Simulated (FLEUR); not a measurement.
System: CuAu, space group P4/mmm (No. 123).

Structure:
```yaml
crystal:
  lattice:
    - [2.81075, 0.00000, 0.00000]
    - [0.00000, 2.81075, 0.00000]
    - [0.00000, 0.00000, 3.68500]
  atoms:
    - { symbol: Au, position: [0.00000, 0.00000, 0.00000] }
    - { symbol: Cu, position: [0.50000, 0.50000, 0.50000] }
```

Computed with FLEUR MaX-R8.1 (later development tree): all-electron LAPW DFT, no spin polarisation; energies at scaled volumes of the given cell, shape and fractions fixed, counted from the fit's minimum, third-order Birch-Murnaghan fit. Level: SCAN.

- k mesh: 9×9×7
- occupations: Fermi–Dirac
- smearing width: 0.05 eV
- potentials: all electron
- program settings: basis FLAPW, kmax 4.26 1/bohr

What does the calculation give for the energy against volume? The volume takes the values 13.68, 13.97, 14.56, 15.14, 15.43 Å³/atom.

A third-order Birch–Murnaghan fit gives V0 = 14.21 Å³/atom, B0 = 172 GPa and B′ = 5.5. The energy is 11.39 meV/atom at volume 13.68 Å³/atom and 47.01 meV/atom at 15.43 Å³/atom; the lowest computed point is at volume 13.97 Å³/atom (2.19 meV/atom).

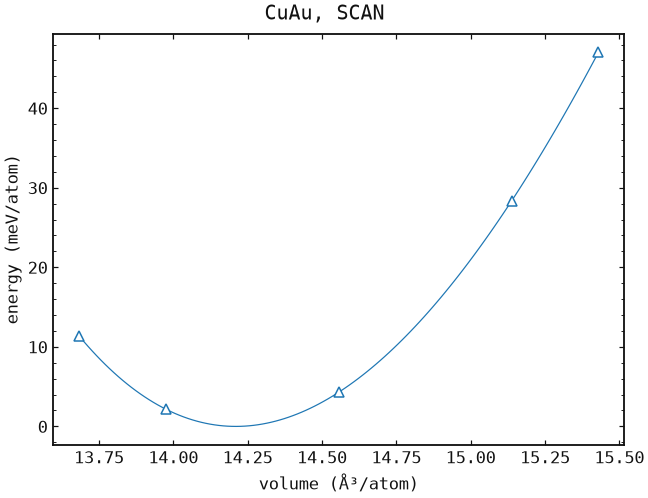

Keep in mind: spin-orbit coupling left out, heavy elements; the atomic fractions, and in a volume scan the shape, are frozen while scaling, which makes layered, chain and framework solids too stiff.
